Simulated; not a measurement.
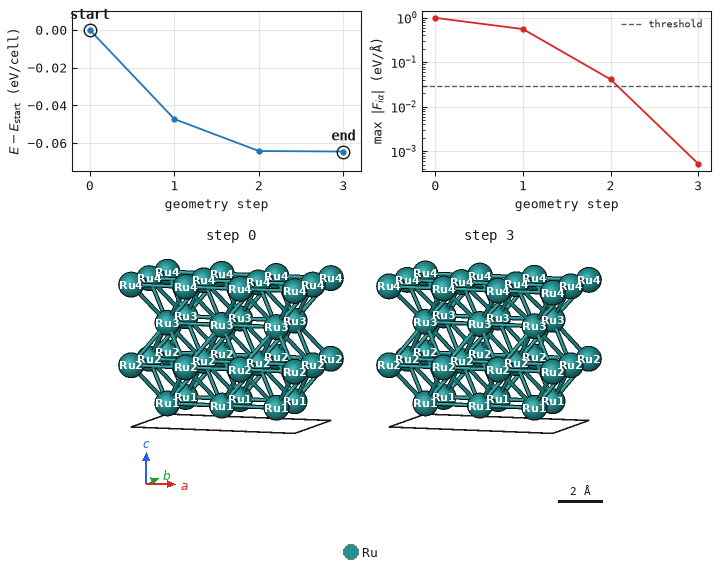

First and last geometry of a constrained relaxation of a slab of composition Ru (cut from the Fm-3m phase), with the history of the run. Style: ball-and-stick. Shown: the 3 × 2 repeat of the cell, outlined in the plane, without the vacuum, slightly off an axis.

Case: clean slab, lower half held. The slab is the (1 0 0) face of Ru. 2 atoms are held fixed.

These are results of DFT PBEsol, scalar-relativistic, plane waves, PAW, not measurements. Set-up: plane-wave cutoff 420 eV; k-point mesh 11 × 11 × 1; occupations gaussian; smearing width 0.1 eV; no spin polarisation; dipole correction; atoms relaxed in a fixed cell; force threshold 0.03 eV/Å; at most 70 steps.

Question: What do the curves and the structures tell?

Answer: It converged. The energy falls by 64.4 meV per cell of the calculation in 3 geometry steps. The largest force component left free by the constraints goes from 0.99 to 0.00053 eV/Å. The atom that moves furthest is Ru4 (0.082 Å along the normal (−c)). The cell doesn't change. Among the contacts that change: Ru3–Ru4 2.665 → 2.579 Å, Ru2–Ru3 2.665 → 2.695 Å.

```tsv
step	E − E(0), meV/atom	largest force component, eV/Å
0	0.00	0.9926
1	-11.81	0.5559
2	-16.04	0.0412
3	-16.11	0.0005
```

Cost: a run of the PBEsol relaxation behind this (4 atoms in its input) took 47 s on one thread (processor not recorded). The program was a development build.
